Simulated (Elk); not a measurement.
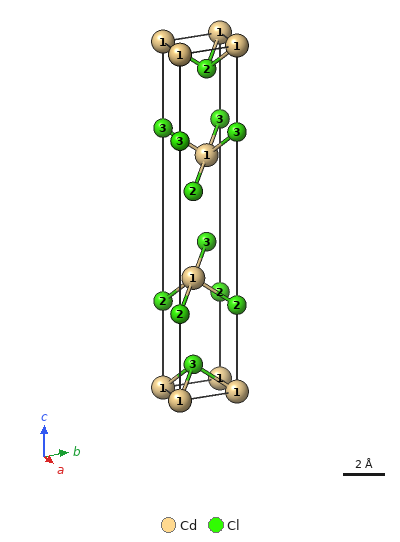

Figure 1. The input geometry (ball-and-stick view of the cell 3 times as large as that of the calculation, set on its symmetry axes, seen slightly off an axis; atoms are numbered from 1 in the order of the input). An atom can appear more than once, as a periodic image. Near neighbours in the periodic cell (some may lie outside the picture): Cd has 6 Cl at 2.66 Å; Cl has 3 Cd at 2.66 Å.

## Run report: CdCl₂, density-of-states calculation

CdCl₂ (R-3m, 3 atoms in the cell), computed with DFT, PBE, all-electron APW+lo, core hole, Dirac cores, scalar-relativistic bands, no spin polarisation (Elk 11.2.3 (patched build)).

The structure derives from an entry of the Crystallography Open Database. It belongs to a series of runs on one base structure; here: hole of 1 electron in 3d5/2 of atom 1 (Cd).

### The input (elk.in)
```
tasks
  0
  10

xctype
  20

rgkmax
  7.0

gmaxvr
  12.0

lmaxapw
  8

lmaxo
  6

lmaxi
  3

nrmtscf
  1.5

nempty
  10

epspot
  1e-06

epsengy
  1e-05

maxscl
  120

lradstp
  4

swidth
  0.001

sppath
  './'

avec
  3.63772278990 2.10024023201 10.99820604532
  -3.63772278990 2.10024023201 10.99820604532
  0.00000000000 -4.20048046402 10.99820604532

atoms
  2
  'Cd_h1.in'
  1
  0.000000000000 0.000000000000 0.000000000000   0.000 0.000 0.000
  'Cl.in'
  2
  0.250000000000 0.250000000000 0.250000000000   0.000 0.000 0.000
  0.750000000000 0.750000000000 0.750000000000   0.000 0.000 0.000

ngridk
  6 6 6

wplot
  150 100 1
  -0.45 0.75
```

Command:
```bash
OMP_NUM_THREADS=1 elk
```

### Standard output
```
┌─────────────────────────────────┐
│ Elk code version 11.2.3 started │
└─────────────────────────────────┘

Info(readinput): the functional depends on the density's gradient
 twice the muffin-tin radial points are taken where nrmtscf is not given

┌──────────────────┐
│ Current task : 0 │
└──────────────────┘

Warning(gndstate): core states of species 1 leak from the muffin-tin :   0.1793703556E-03

┌───────────────────┐
│ Current task : 10 │
└───────────────────┘

Info(writedos):
 Total density of states written to TDOS.OUT

 Partial density of states written to PDOS_Sss_Aaaaa.OUT
 for all species and atoms

 Spin-quantisation axis :    0.000000000       0.000000000       1.000000000

 Eigenvalues of a random matrix symmetrised with the site
 symmetries in the Yₗₘ basis written to ELMIREP.OUT for all
 species and atoms. Degenerate eigenvalues correspond to
 irreducible representations of each site symmetry group

 Interstitial density of states written to IDOS.OUT

 Fermi energy is at zero in plots

 DOS units are states/Hartree/unit cell

┌──────────────────┐
│ Elk code stopped │
└──────────────────┘
```

### INFO.OUT (set-up, first and last loops)
```
┌─────────────────────────┐
│ Elk code version 11.2.3 │
└─────────────────────────┘

All units are atomic (Hartree, Bohr, etc.)

┌─────────────────────────────────────────────────┐
│ Ground-state run starting from atomic densities │
└─────────────────────────────────────────────────┘

Lattice vectors :
   3.637722790       2.100240232       10.99820605
  -3.637722790       2.100240232       10.99820605
   0.000000000      -4.200480464       10.99820605

Reciprocal lattice vectors :
  0.8636151887      0.4986084617      0.1904306115
 -0.8636151887      0.4986084617      0.1904306115
 -0.2004186603E-16 -0.9972169233      0.1904306115

Unit cell volume      :    504.1638200
Brillouin zone volume :   0.4920032013

Muffin-tin inner radius fraction :   0.1000000000E-01

Nuclei treated as point charges

Species : 1 (Cd_h1)
 parameters loaded from : Cd_h1.in
 name : cadmium
 nuclear charge    :   -48.00000000
 electronic charge :    48.00000000
 atomic mass :    204912.7176
 muffin-tin radius :    2.580000000
 number of radial points in muffin-tin :    897
 inner part over the whole radius :   0.9895696599E-02
 number on inner part of muffin-tin    :    645
 approximate nuclear radius :   0.8708852602E-04
 number of mesh points to nuclear radius :    335
 atomic positions (lattice), magnetic fields (Cartesian) :
  1 :   0.00000000  0.00000000  0.00000000    0.00000000  0.00000000  0.00000000

Species : 2 (Cl)
 parameters loaded from : Cl.in
 name : chlorine
 nuclear charge    :   -17.00000000
 electronic charge :    17.00000000
 atomic mass :    64626.86550
 muffin-tin radius :    2.180000000
 number of radial points in muffin-tin :    597
 inner part over the whole radius :   0.9626282615E-02
 number on inner part of muffin-tin    :    421
 approximate nuclear radius :   0.6305718926E-04
 number of mesh points to nuclear radius :    201
 atomic positions (lattice), magnetic fields (Cartesian) :
  1 :   0.25000000  0.25000000  0.25000000    0.00000000  0.00000000  0.00000000
  2 :  -0.25000000 -0.25000000 -0.25000000    0.00000000  0.00000000  0.00000000

Total number of atoms per unit cell :    3
Total muffin-tin volume :    158.7299155
 ratio of muffin-tin to unit cell volume :   0.3148379736

Spin treatment :
 spin-unpolarised

Number of Bravais lattice symmetries :   12
Number of crystal symmetries         :   12
Crystal has inversion symmetry
Real symmetric eigensolver will be used

k-point grid :      6     6     6
k-point offset :    0.000000000       0.000000000       0.000000000
k-point set is reduced with full crystal symmetry group
Total number of k-points :       32

Muffin-tin radius times maximum |G+k| :    7.000000000
 using average radius
Maximum |G+k| for APW functions       :    3.025936599
Maximum (1/2)|G+k|²                   :    4.578146152
Maximum |G| for potential and density :    12.00000000
Constant for pseudocharge density :    8
 order of it for each species :   15  15
 order of it for pair densities of each species (exact exchange by exxq0 0: 15) :   12   8
Radial integration step length :    4

G-vector grid sizes :     45    45    45
Number of G-vectors :    14677

Maximum angular momentum used for
 APW functions            :    8
 outer part of muffin-tin :    6
 inner part of muffin-tin :    3

Total nuclear charge    :   -82.00000000
Total core charge       :    49.00000000
Total valence charge    :    33.00000000
Total excess charge     :    0.000000000
Total electronic charge :    82.00000000

Effective Wigner radius, rₛ :    1.136465889

Number of empty states         :     30
Total number of valence states :     47
Total number of core states    :     50

Third-order local-orbitals added for an l without core states : T
Total number of local-orbitals :     47

Exchange-correlation functional :     20     0     0
 Perdew-Burke-Ernzerhof, Phys. Rev. Lett. 77, 3865 (1996)
 gradient requirement :    1
 generalised gradient approximation (GGA)

Smearing type :    3
 Fermi-Dirac
Smearing width :   0.1000000000E-02
Effective electronic temperature (K) :    315.7750248

Mixing type :    3
 Broyden mixing, J. Phys. A: Math. Gen. 17, L317 (1984)

Kohn-Sham potential initialised from atomic data

┌──────────────────────────────┐
│ Self-consistent loop started │
└──────────────────────────────┘

┌─────────────────┐
│ Loop number : 1 │
└─────────────────┘

Energies :
 Fermi                       :     0.63026482743220E-01
 sum of occupied eigenvalues :     -3916.3502165355
 electron kinetic            :      6780.7496944424
 core electron kinetic       :      6536.1688924182
 Coulomb                     :     -13075.959702848
 Coulomb potential           :     -10418.632336058
 nuclear-nuclear             :     -598.94096207910
 electron-nuclear            :     -14547.948854536
 Hartree                     :      2070.9301137676
 Madelung                    :     -7866.6435348186
 xc potential                :     -278.46757492003
 exchange                    :     -205.77592357471
 correlation                 :     -3.9027702832540
 electron entropic           :    -0.38760992764501E-03
 total energy                :     -6504.8890898731

Charges :
 core                        :    49.00000000
 valence                     :    33.00000000
 interstitial                :    4.509162254
 muffin-tins (core leakage)
  species : 1 (Cd_h1)
   atom 1                    :    46.08692598     (  0.1840945301E-03)
  species : 2 (Cl)
   atom 1                    :    15.70195588     (  0.1608815827E-04)
   atom 2                    :    15.70195588     (  0.1608815827E-04)
 total in muffin-tins        :    77.49083775
 total calculated charge     :    81.99837650
 total charge                :    82.00000000
 error                       :   0.1623500557E-02

┌─────────────────┐
│ Loop number : 2 │
└─────────────────┘

Energies :
 Fermi                       :     0.63872192117961E-01
 sum of occupied eigenvalues :     -3916.2960179106
 electron kinetic            :      6779.7267092209
 core electron kinetic       :      6535.4658354509
 Coulomb                     :     -13075.967380242
 Coulomb potential           :     -10418.589881946
 nuclear-nuclear             :     -598.94096207910
 electron-nuclear            :     -14548.004131656
 Hartree                     :      2070.9777134930
 Madelung                    :     -7866.6724392692
 xc potential                :     -277.43284518538
 exchange                    :     -205.77583173831
 correlation                 :     -3.9028117703858
 electron entropic           :    -0.38614037169609E-03
 total energy                :     -6505.9197006705

Charges :
 core                        :    49.00000000
 valence                     :    33.00000000
 interstitial                :    4.510363731
 muffin-tins (core leakage)
  species : 1 (Cd_h1)
   atom 1                    :    46.08941759     (  0.1839838845E-03)
  species : 2 (Cl)
   atom 1                    :    15.70010934     (  0.1609432623E-04)
   atom 2                    :    15.70010934     (  0.1609432623E-04)
 total in muffin-tins        :    77.48963627
 total calculated charge     :    81.99837669
 total charge                :    82.00000000
 error                       :   0.1623308561E-02

RMS change in Kohn-Sham potential (target) :   0.2908390727     (  0.1000000000E-05)
Absolute change in total energy (target)   :    1.030610797     (  0.1000000000E-04)

[... loops left out ...]

┌──────────────────┐
│ Loop number : 16 │
└──────────────────┘

Energies :
 Fermi                       :     0.16654710632053
 sum of occupied eigenvalues :     -3908.1855459222
 electron kinetic            :      6781.0729554347
 core electron kinetic       :      6535.5159360859
 Coulomb                     :     -13075.725089463
 Coulomb potential           :     -10416.395426226
 nuclear-nuclear             :     -598.94096207910
 electron-nuclear            :     -14549.529927972
 Hartree                     :      2072.7458005880
 Madelung                    :     -7867.5273763507
 xc potential                :     -272.86307513130
 exchange                    :     -205.75664740021
 correlation                 :     -3.9041990284406
 electron entropic           :    -0.36654428011936E-03
 total energy                :     -6504.3133470017

Charges :
 core                        :    49.00000000
 valence                     :    33.00000000
 interstitial                :    4.540962034
 muffin-tins (core leakage)
  species : 1 (Cd_h1)
   atom 1                    :    46.22772325     (  0.1793703561E-03)
  species : 2 (Cl)
   atom 1                    :    15.61565736     (  0.1633084939E-04)
   atom 2                    :    15.61565736     (  0.1633084939E-04)
 total in muffin-tins        :    77.45903797
 total calculated charge     :    81.99839124
 total charge                :    82.00000000
 error                       :   0.1608755005E-02

RMS change in Kohn-Sham potential (target) :   0.1957125246E-07 (  0.1000000000E-05)
Absolute change in total energy (target)   :   0.3820271559E-05 (  0.1000000000E-04)

Convergence targets achieved

┌──────────────────┐
│ Loop number : 17 │
└──────────────────┘

Energies :
 Fermi                       :     0.16654710216178
 sum of occupied eigenvalues :     -3908.1855462955
 electron kinetic            :      6781.0729552323
 core electron kinetic       :      6535.5159358651
 Coulomb                     :     -13075.725089463
 Coulomb potential           :     -10416.395426529
 nuclear-nuclear             :     -598.94096207910
 electron-nuclear            :     -14549.529927649
 Hartree                     :      2072.7458002646
 Madelung                    :     -7867.5273761987
 xc potential                :     -272.86307499837
 exchange                    :     -205.75664739213
 correlation                 :     -3.9041990285448
 electron entropic           :    -0.36654424872887E-03
 total energy                :     -6504.3133471960

Charges :
 core                        :    49.00000000
 valence                     :    33.00000000
 interstitial                :    4.540962088
 muffin-tins (core leakage)
  species : 1 (Cd_h1)
   atom 1                    :    46.22772321     (  0.1793703556E-03)
  species : 2 (Cl)
   atom 1                    :    15.61565735     (  0.1633084905E-04)
   atom 2                    :    15.61565735     (  0.1633084905E-04)
 total in muffin-tins        :    77.45903791
 total calculated charge     :    81.99839125
 total charge                :    82.00000000
 error                       :   0.1608754994E-02

┌──────────────────────────────┐
│ Self-consistent loop stopped │
└──────────────────────────────┘

Warning : core states of species 1 leak from the muffin-tin :   0.1793703556E-03

Wrote STATE.OUT
```

### File EVALCORE.OUT
```
Species :    1 (Cd_h1), atom :    1
 n =  1, l =  0, k =  1 :   -975.3954041
 n =  2, l =  0, k =  1 :   -145.8174792
 n =  2, l =  1, k =  1 :   -135.8341212
 n =  2, l =  1, k =  2 :   -128.7598952
 n =  3, l =  0, k =  1 :   -27.72420964
 n =  3, l =  1, k =  1 :   -23.74293730
 n =  3, l =  1, k =  2 :   -22.45461194
 n =  3, l =  2, k =  2 :   -15.45749112
 n =  3, l =  2, k =  3 :   -15.19324592
 n =  4, l =  0, k =  1 :   -3.984261098

Species :    2 (Cl), atom :    1
 n =  1, l =  0, k =  1 :   -100.7561881
 n =  2, l =  0, k =  1 :   -8.945261133
 n =  2, l =  1, k =  1 :   -6.742320052
 n =  2, l =  1, k =  2 :   -6.679973779

Species :    2 (Cl), atom :    2
 n =  1, l =  0, k =  1 :   -100.7561881
 n =  2, l =  0, k =  1 :   -8.945261133
 n =  2, l =  1, k =  1 :   -6.742320052
 n =  2, l =  1, k =  2 :   -6.679973779
```

### File LINENGY.OUT
```
Species : 1 (Cd_h1), atom : 1
 APW functions :
  l = 0, energy derivative = 0 :   0.1500000000
  l = 1, energy derivative = 0 :   0.1500000000
  l = 2, energy derivative = 0 :   0.1500000000
  l = 3, energy derivative = 0 :   0.1500000000
  l = 4, energy derivative = 0 :   0.1500000000
  l = 5, energy derivative = 0 :   0.1500000000
  l = 6, energy derivative = 0 :   0.1500000000
  l = 7, energy derivative = 0 :   0.1500000000
  l = 8, energy derivative = 0 :   0.1500000000
 local-orbital functions :
  l.o. = 1, l = 0, energy derivative = 0 :   0.1500000000
  l.o. = 1, l = 0, energy derivative = 1 :   0.1500000000
  l.o. = 2, l = 1, energy derivative = 0 :   0.1500000000
  l.o. = 2, l = 1, energy derivative = 1 :   0.1500000000
  l.o. = 3, l = 2, energy derivative = 0 :   0.1500000000
  l.o. = 3, l = 2, energy derivative = 1 :   0.1500000000
  l.o. = 4, l = 1, energy derivative = 0 :   0.1500000000
  l.o. = 4, l = 1, energy derivative = 0 :   -2.518684421
  l.o. = 5, l = 2, energy derivative = 0 :   0.1500000000
  l.o. = 5, l = 2, energy derivative = 0 :  -0.4044357767

Species : 2 (Cl), atom : 1
 APW functions :
  l = 0, energy derivative = 0 :   0.1500000000
  l = 1, energy derivative = 0 :   0.1500000000
  l = 2, energy derivative = 0 :   0.1500000000
  l = 3, energy derivative = 0 :   0.1500000000
  l = 4, energy derivative = 0 :   0.1500000000
  l = 5, energy derivative = 0 :   0.1500000000
  l = 6, energy derivative = 0 :   0.1500000000
  l = 7, energy derivative = 0 :   0.1500000000
  l = 8, energy derivative = 0 :   0.1500000000
 local-orbital functions :
  l.o. = 1, l = 0, energy derivative = 0 :   0.1500000000
  l.o. = 1, l = 0, energy derivative = 1 :   0.1500000000
  l.o. = 2, l = 1, energy derivative = 0 :   0.1500000000
  l.o. = 2, l = 1, energy derivative = 1 :   0.1500000000
  l.o. = 3, l = 0, energy derivative = 0 :   0.1500000000
  l.o. = 3, l = 0, energy derivative = 0 :  -0.3307922589
  l.o. = 4, l = 2, energy derivative = 0 :   0.3000000000
  l.o. = 4, l = 2, energy derivative = 1 :   0.3000000000
  l.o. = 5, l = 2, energy derivative = 0 :   0.3000000000
  l.o. = 5, l = 2, energy derivative = 1 :   0.3000000000
  l.o. = 5, l = 2, energy derivative = 2 :   0.3000000000

Species : 2 (Cl), atom : 2
 APW functions :
  l = 0, energy derivative = 0 :   0.1500000000
  l = 1, energy derivative = 0 :   0.1500000000
  l = 2, energy derivative = 0 :   0.1500000000
  l = 3, energy derivative = 0 :   0.1500000000
  l = 4, energy derivative = 0 :   0.1500000000
  l = 5, energy derivative = 0 :   0.1500000000
  l = 6, energy derivative = 0 :   0.1500000000
  l = 7, energy derivative = 0 :   0.1500000000
  l = 8, energy derivative = 0 :   0.1500000000
 local-orbital functions :
  l.o. = 1, l = 0, energy derivative = 0 :   0.1500000000
  l.o. = 1, l = 0, energy derivative = 1 :   0.1500000000
  l.o. = 2, l = 1, energy derivative = 0 :   0.1500000000
  l.o. = 2, l = 1, energy derivative = 1 :   0.1500000000
  l.o. = 3, l = 0, energy derivative = 0 :   0.1500000000
  l.o. = 3, l = 0, energy derivative = 0 :  -0.3307922589
  l.o. = 4, l = 2, energy derivative = 0 :   0.3000000000
  l.o. = 4, l = 2, energy derivative = 1 :   0.3000000000
  l.o. = 5, l = 2, energy derivative = 0 :   0.3000000000
  l.o. = 5, l = 2, energy derivative = 1 :   0.3000000000
  l.o. = 5, l = 2, energy derivative = 2 :   0.3000000000
```

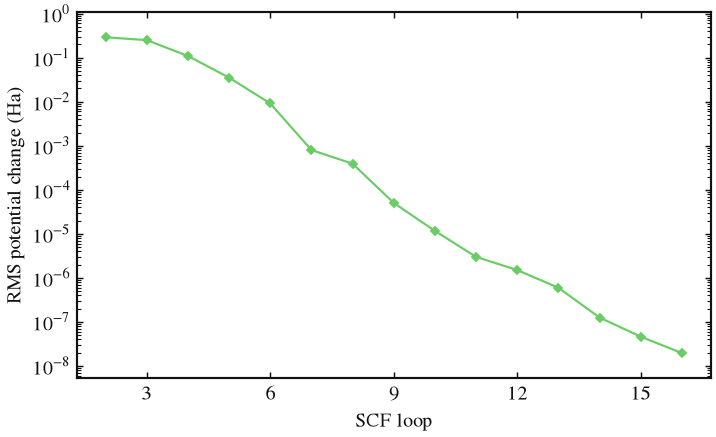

Figure 2. Convergence of the self-consistent field: RMS potential change against the SCF loop. The residual falls at every step.

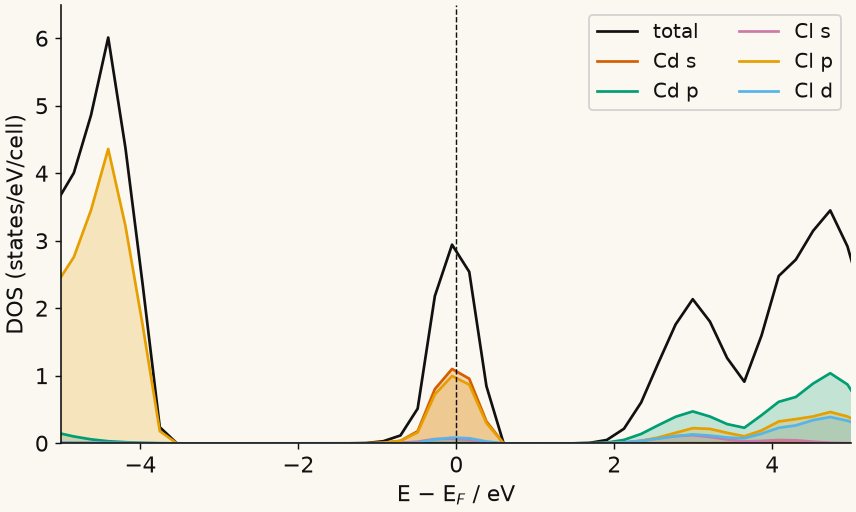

Figure 3. Density of states (resolved by atom and angular momentum inside the muffin-tin spheres), with energies from the Fermi level.

### Results in brief

- outcome: converged
- space group (tolerance 0.01 Å): R-3m (166)
- total energy: −6504.313347 hartree
- Fermi energy: 0.166547 hartree
- hardware: 1 thread of Arm Neoverse V1, 24 GiB of memory available, shared host
- wall time: 29 s
- peak memory: 0.08 GiB

### Remarks

The program warns: core states of species 1 leak from the muffin-tin.
